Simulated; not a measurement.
# Calculations on BaTe

Part 1: Relaxation

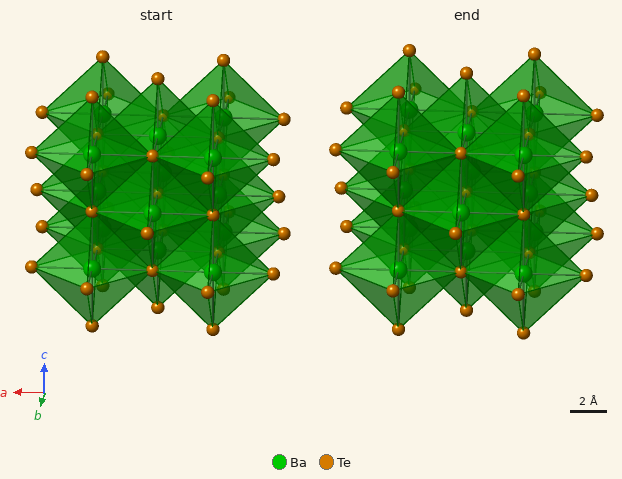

The structure of solid BaTe (set up in Fm-3m) before (left) and after (right) a relaxation, at one scale.

Style: polyhedral. Shown: the conventional cell (4 times the calculation's cell), from a free direction. Lengths and directions refer to the drawn axes.

These are results of DFT PBE, scalar-relativistic, plane waves, PAW, not measurements. Settings: plane-wave cutoff 420 eV; k-point mesh 8 × 8 × 8; occupations gaussian; smearing width 0.02 eV; no spin polarisation; cell and atoms relaxed; force threshold 0.005 eV/Å; at most 80 steps.

### What changed between the two?

After 3 accepted moves (4 points after the start) the energy has fallen by 47.8 meV per atom. All forces vanish by symmetry, so only the cell relaxes. Pressure: 3.81 GPa at the start and 0.00 GPa at the end. The SCF was repeated once at an unchanged geometry on a basis and grid sized afresh for the cell, which shifted the energy by 0.2 meV per atom at most. The atoms keep their places relative to the cell (all moves are under 0.005 Å). Cell: a = b = c 6.820 → 7.065 Å (+3.6 %). Volume +11.1 %. Among the contacts that change: Ba–Te 3.410 → 3.532 Å. The space group stays Fm-3m (No. 225). The run took 14 s on 1 thread of Intel(R) Xeon(R) Platinum 8488C (Sapphire Rapids), on a shared host, peak memory 0.42 GiB.

Part 2: A change

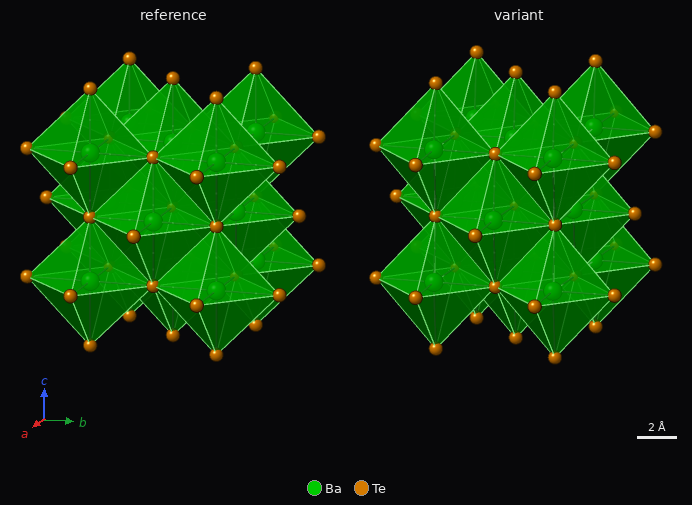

Left: a symmetric starting cell of BaTe. Right: the same structure after one change, at the same scale. Style: polyhedral. Shown: the conventional cell (4 times the calculation's cell), slightly off an axis. Lengths and directions refer to the drawn axes.

All numbers below come from DFT PBEsol, scalar-relativistic, plane waves, PAW. Settings: plane-wave cutoff 420 eV; k-point mesh 8 × 8 × 8; occupations gaussian; smearing width 0.02 eV; no spin polarisation.

### What distinguishes the right structure from the left one?

The cell is strained by −5.6 % along b and +3.4 % across it (volume +0.8 %) and atoms are displaced by 0.06 Å relative to the cell: Ba 0.06 Å along −b, Te 0.06 Å along +b. No relaxation follows. The starting cell wasn't computed here and needn't be at equilibrium, so the pressure needn't be due to the change alone.

### How do the computed properties respond?

The pressure is 2.8 GPa (not all of it need come from the change, since the unchanged cell can be under pressure at this level too). The principal stresses (compression positive) are 9.6 GPa along b and −0.7 GPa across it. The largest forces, 0.73 eV/Å, act on Ba and Te; on the Te atom it points along −b. The forces point straight back along the displacements (cosine −1.00). Near-neighbour distances before and after: Ba–Te 3.410 → 3.104 to 3.526 Å. The space group (tolerance 0.01 Å) goes from Fm-3m (No. 225) to I4mm (No. 107).

Part 3: Distortion

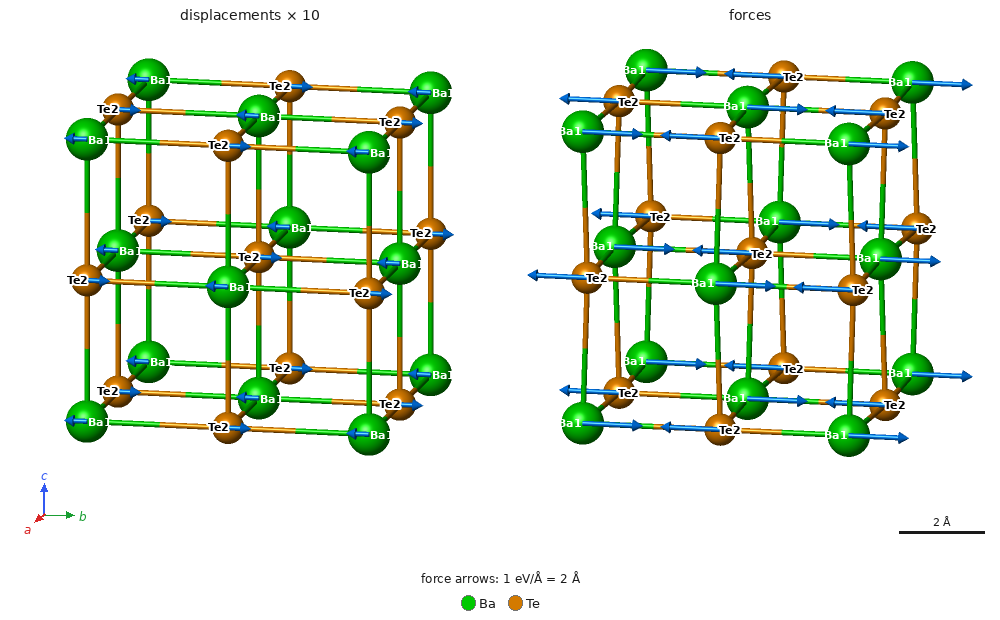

Left: a symmetric starting cell of BaTe, with blue arrows for the displacements applied to it (without the part that the change of the cell carries along). Right: the displaced structure with the computed forces. Besides, the cell is strained by −5.6 % along b and +3.4 % across it (volume +0.8 %). The picture is a ball-and-stick view of the conventional cell (4 times the calculation's cell), seen slightly off an axis. Lengths and directions refer to the drawn axes.

Method: DFT PBEsol, scalar-relativistic, plane waves, PAW. Set-up: plane-wave cutoff 420 eV; k-point mesh 8 × 8 × 8; occupations gaussian; smearing width 0.02 eV; no spin polarisation.

**How do the forces relate to the distortion?**

Atoms are displaced by 0.06 Å relative to the cell: Ba1 0.06 Å along −b, Te2 0.06 Å along +b. No relaxation follows. The starting cell wasn't computed here and needn't be at equilibrium, so the pressure needn't be due to the change alone. The pressure is 2.8 GPa (not all of it need come from the change, since the unchanged cell can be under pressure at this level too). The principal stresses (compression positive) are 9.6 GPa along b and −0.7 GPa across it. The largest forces, 0.73 eV/Å, act on Ba1 and Te2; on Te2 it points along −b. The forces point straight back along the displacements (cosine −1.00). Among the bonded contacts that change: Ba–Te 3.410 → 3.104 to 3.526 Å. The space group (tolerance 0.01 Å) goes from Fm-3m (No. 225) to I4mm (No. 107).

Part 4: Distortion

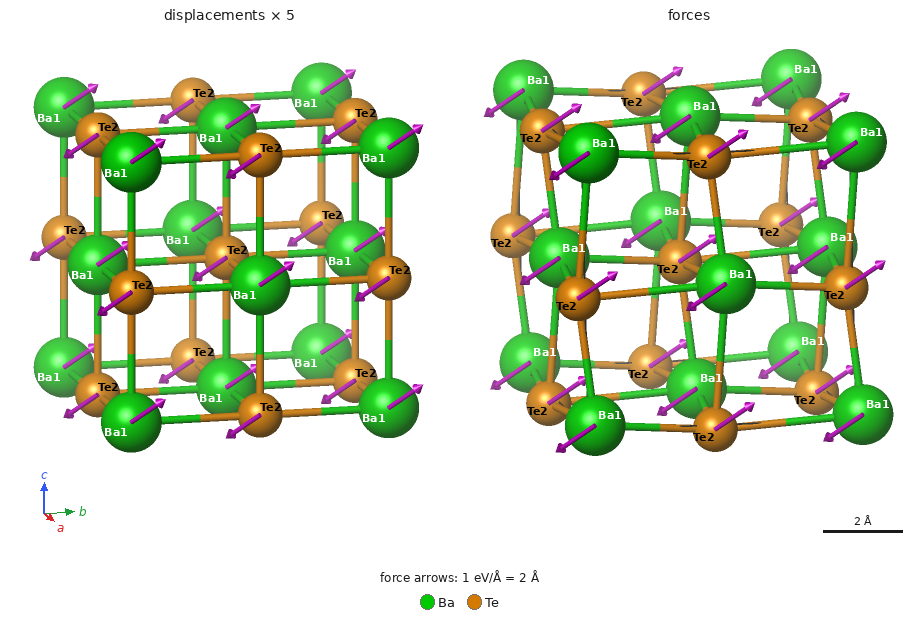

Left: a symmetric starting cell of BaTe, with purple arrows for the displacements applied to it (without the part that the change of the cell carries along). Right: the displaced structure with the computed forces. Besides, the cell is strained by +0.5 % along [1 1 1] and +6.5 % across it (volume +14.1 %). Style: ball-and-stick. Shown: the conventional cell (4 times the calculation's cell), slightly off an axis. Lengths and directions refer to the drawn axes.

These are results of DFT PBEsol, scalar-relativistic, plane waves, PAW, not measurements. Settings: plane-wave cutoff 420 eV; k-point mesh 8 × 8 × 8; occupations gaussian; smearing width 0.02 eV; no spin polarisation.

> Where do the forces point?

Atoms are displaced by 0.25 Å relative to the cell: Ba1 0.25 Å along [1 1 1], Te2 0.25 Å along [−1 −1 −1]. No relaxation follows. The starting cell wasn't computed here and needn't be at equilibrium, so the pressure needn't be due to the change alone. Some distances before and after: Ba–Te 3.410 → 3.314 to 3.868 Å. The space group (tolerance 0.01 Å) goes from Fm-3m (No. 225) to R3m (No. 160). The pressure is −0.8 GPa (not all of it need come from the change, since the unchanged cell can be under pressure at this level too). The principal stresses (compression positive) are −1.0 GPa along [1 1 1] and −0.7 GPa across it. The largest forces, 0.73 eV/Å, act on Ba1 and Te2; on Ba1 it points along [−1 −1 −1]. The forces point straight back along the displacements (cosine −1.00).
